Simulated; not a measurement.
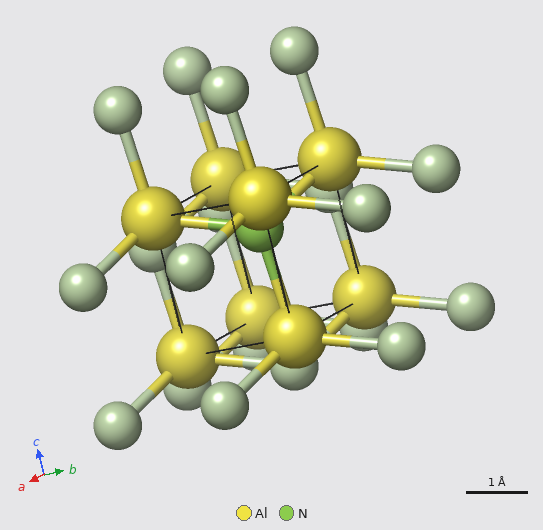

The figure gives a ball-and-stick picture of the atoms, viewed slightly off an axis. The simulation cell is drawn as a box. Bonds that leave the box are completed with the atoms at their other ends, in fainter colours.

The run was set up as follows:
```yaml
crystal:
  lattice:
    - [0.0, 2.2015871044, 2.2015871044]
    - [2.2015871044, 0.0, 2.2015871044]
    - [2.2015871044, 2.2015871044, 0.0]
  atoms:
    - { symbol: Al, position: [0.0, 0.0, 0.0] }
    - { symbol: "N", position: [0.75, 0.75, 0.75] }
basis:
  ecutwfc: 420
kpoints:
  mp_grid: { grid: [10, 10, 10] }
  band_path:
    path:
      - [[0.0, 0.0, 0.0], [-0.5, -0.5, 0.0], [-0.375, -0.375, 0.25]]
      - [[-0.375, 0.0, 0.375], [0.0, 0.0, 0.0], [0.0, 0.0, 0.5], [-0.5, -0.25, 0.25], [-0.5, -0.5, 0.0]]
    npoints: 14
hamiltonian:
  xc: pbesol
scf:
  occupations: { method: gaussian, width: 0.02 }
  n_extra_bands: 6
output:
  forces: true
  stress: true
  eigenvalues: true
  populations: true
  dos: { projected: true, de: 0.02, nscf_kmesh: { grid: [15, 15, 15] } }
  bader: true
```
Run as:
```sh
dft run input.yaml --threads 1 --pin off --max-ram 2560MiB --backend cpu --events-out ev --progress --plain --runs-dir out
```

Computed with DFT PBEsol, scalar-relativistic, plane waves, PAW. Settings: a basis cut at 420 eV, a 10×10×10 mesh of k-points, Gaussian smearing of 0.02 eV, no spin polarisation.

Q: How charged are the atoms, by the Bader scheme?

A: Al +2.41 e; N -2.41 e.

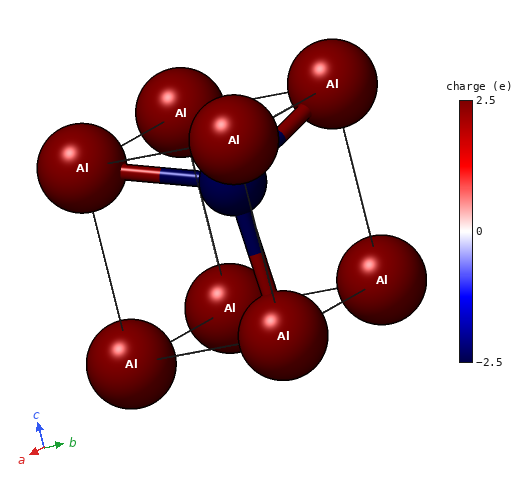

The atoms coloured by those charges.

The structure was taken from a structure listed in the Materials Project. Earlier steps of the study may have refined or changed the cell and positions. It went into a calculation with the program.

Run time: the PBEsol single point behind this (2 atoms in its input) needed 16 s (wall time) on one thread of Arm Neoverse V2, with a peak memory of 0.26 GiB. The host was shared with other jobs. The program was a development build.
